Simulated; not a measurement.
# Energy of CdS along a strain of the cell

System: CdS (2 atoms in the cell).
Method: DFT r2SCAN, scalar-relativistic, plane waves, PAW, no spin polarisation.

The 6 runs differ only in the geometry, by a strain of the cell at fixed fractional positions. Against run 4, the strain is εyy = η. The structure derives from an entry of the Crystallography Open Database.

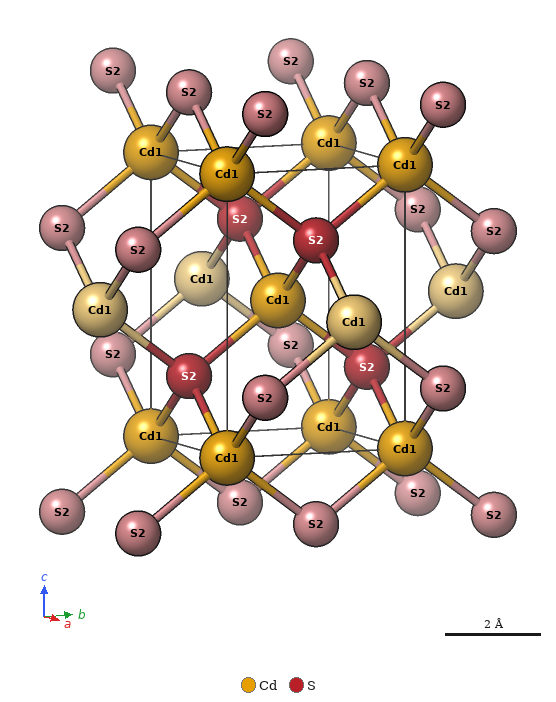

Figure 1. The structure of run 4 (ball-and-stick view of the cell 2 times as large as that of the calculation, set on its symmetry axes, seen slightly off an axis; neighbours outside the cell are drawn fainter; atoms are numbered from 1 in the order of the input). An atom can appear more than once, as a periodic image.

## Input of run 4
```yaml
crystal:
  lattice:
    - [0.0, 3.04095, 2.91]
    - [2.91, 0.0, 2.91]
    - [2.91, 3.04095, 0.0]
  atoms:
    - { symbol: Cd, position: [0.0, 0.0, 0.0] }
    - { symbol: S, position: [0.75, 0.75, 0.75] }
basis:
  ecutwfc: 500
kpoints:
  mp_grid: { grid: [8, 8, 8] }
hamiltonian:
  xc: r2scan
scf:
  occupations: { method: gaussian, width: 0.05 }
output:
  forces: true
  stress: true
  eigenvalues: true
```

Command:
```bash
dft run input.yaml --threads 1 --pin off --max-ram 2560MiB --backend cpu --events-out ev --progress --plain --runs-dir out
```

Lattice vectors (Å) and fractional positions of run 4:
```
   0.000000    3.040950    2.910000
   2.910000    0.000000    2.910000
   2.910000    3.040950    0.000000
Cd  0.000000  0.000000  0.000000
S   0.750000  0.750000  0.750000
```

Run 2 differs from it as follows:
```diff
-    - [0.0, 3.04095, 2.91]
+    - [0.0, 2.8227, 2.91]
-    - [2.91, 3.04095, 0.0]
+    - [2.91, 2.8227, 0.0]
```

## Results, with one run withheld

```tsv
run	strain parameter η (%)	free energy per atom, from the lowest run given (meV)	pressure (GPa)	gap on the mesh (eV)
1	−10.0478	41.76	6.64	1.63
2	−7.1770	?	?	?
3	−5.7416	7.01	2.99	1.61
4	0.0000	0.00	−0.89	1.46
5	0.7177	2.08	−1.31	1.43
6	1.4354	4.78	−1.71	1.41
```

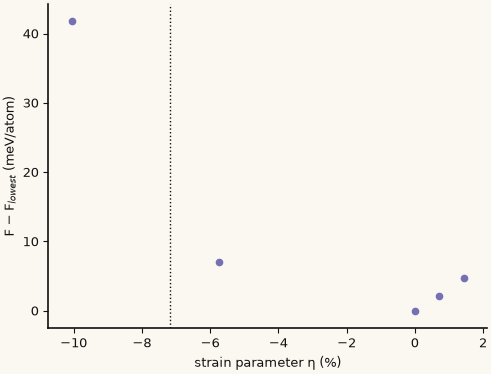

Figure 2. Free energy per atom of the runs given; the dotted line marks run 2.

Estimate the energy of run 2 from the others.

A cubic polynomial in the coordinate, fitted to the 5 runs given, misses them by under 0.01 meV per atom. With x = η + 2.7273, it reads F = −2.0239 − 0.99971 x + 0.65011 x² − 0.0041453 x³ (meV per atom). At run 2 it gives 15.66 meV per atom, and the run itself gives 15.66. The fit has its minimum at η = −1.9527 %. The gap on the mesh goes, without turning, from 1.63 eV in run 1 to 1.41 eV in run 6; run 2 has 1.62 eV. These are gaps of this functional on this mesh, which can miss the band edges; they aren't the measured gap.

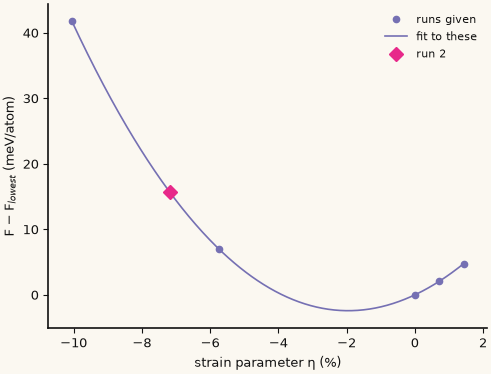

Figure 3. The fit and the withheld run.

## Output, shortened to warnings, some set-up lines, iterations and results (run 2)
```
Basis set: ecut = 500 eV, 1235 PW (Γ), exchange–correlation on 120×128×120 points (64 copies of the dense FFT grid, shifted against one another)
Symmetry: 8 space group operations
k-points: 59 of 512 (time reversal used)
Initial density: superposition of atomic densities (neutral atoms: chi_scale 0, normalization atom), corrected by the library's trained network
[...]
SCF iter   1: F=—  HF=-9175.559009 eV  |F-HF|=—  |Δ(HF+E_count)|=         —  Δρ=6.09e-3  dr2=9.52e-3  dr2_τ=1.69e-2  ethr=1.77e-3  ⟨swp⟩=5.7  Hψ=5033  notcnv=0
SCF iter   2: F=—  HF=-9175.571879 eV  |F-HF|=—  |Δ(HF+E_count)|=   1.29e-2  Δρ=3.16e-3  dr2=2.02e-3  dr2_τ=4.35e-4  ethr=3.66e-5  ⟨swp⟩=2.4  Hψ=2253  notcnv=0
SCF iter   3: F=—  HF=-9175.572517 eV  |F-HF|=—  |Δ(HF+E_count)|=   6.37e-4  Δρ=1.42e-3  dr2=4.43e-4  dr2_τ=5.54e-5  ethr=7.77e-6  ⟨swp⟩=2.1  Hψ=1399  notcnv=0
SCF iter   4: F=—  HF=-9175.572698 eV  |F-HF|=—  |Δ(HF+E_count)|=   1.81e-4  Δρ=6.50e-5  dr2=1.33e-6  dr2_τ=1.84e-7  ethr=1.70e-6  ⟨swp⟩=3.0  Hψ=1809  notcnv=0
SCF iter   5: F=—  HF=-9175.572692 eV  |F-HF|=—  |Δ(HF+E_count)|=   5.24e-6  Δρ=1.64e-5  dr2=7.70e-8  dr2_τ=9.68e-9  ethr=5.10e-9  ⟨swp⟩=2.0  Hψ=1534  notcnv=0
SCF iter   6: F=-9175.572692 eV  HF=-9175.572692 eV  |F-HF|=9.27e-9  |Δ(HF+E_count)|=   5.95e-8  Δρ=5.17e-6  dr2=1.38e-8  dr2_τ=1.46e-9  ethr=2.96e-10  ⟨swp⟩=2.3  Hψ=3796  …
SCF 1 converged in 6 iterations: F = -9175.572692 eV  dr2 = 1.38e-8
SCF converged after 6 iterations
Free energy (F): -9175.572692 eV
Harris-Foulkes:  -9175.572692 eV  (|F-HF|=9.27e-9)
Internal energy: -9175.572692 eV  (E = F + TS)
E sigma→0 (E₀):  -9175.572692 eV
Fermi energy:    8.050516 eV
--- Per-component energies (eV) ---
  E_band       = -522.727129
  E_kinetic    = 613.328584
  E_local      = -3958.617926  (includes V_loc(G=0)·N_el)
  E_nonlocal   = 63.064062
  E_hartree    = 1822.634590
  E_xc         = -260.698920
  E_vxc        = -341.253774  (∫ρ·V_xc dr)
  E_paw        = -4715.703921  (= ΣΔE_a)
  E_vpaw       = -566.273301  (= ΣTr[D̂ρ^β])
  E_aug_tail   = 0.000007  (compensation charges beyond the density's cutoff)
  E_vtau       = 21.750642  (kinetic-family band-sum trace: ∫τ·v_τ [+ j·A + Jᵃ·Aᵃ] dr)
  E_ewald      = -2738.904631
  E_core_change = -0.674537  (= ΣΔE_core)
  E_smearing   = -0.000000  (= −TS)
  E_closure    = 0.000000  (closes the sum)
  Σ components = -9175.572692   (vs F -9175.572692, Δ=0.00e0)
--- Forces (eV/Å), atoms counted from 1 ---
  atom   1  Cd    -0.00000000     0.00000000    -0.00000000
  atom   2  S      0.00000000    -0.00000000     0.00000000
  max |Σ_I F_I| component: 1.39e-17 eV/Å
--- Stress (GPa, compression-positive) ---
        4.005935       0.000000      -0.000000
        0.000000       4.375126       0.000000
       -0.000000       0.000000       4.005935
  P = ⅓ Tr σ = 4.1290 GPa (41.290 kbar)
```

Time and hardware: 6 timed runs behind this (r2SCAN single point; inputs of 2 atoms) needed 10 to 12 s of wall time each (median 11 s), on one thread of Arm Neoverse V1. The hosts were shared with other jobs. The program was a development build.
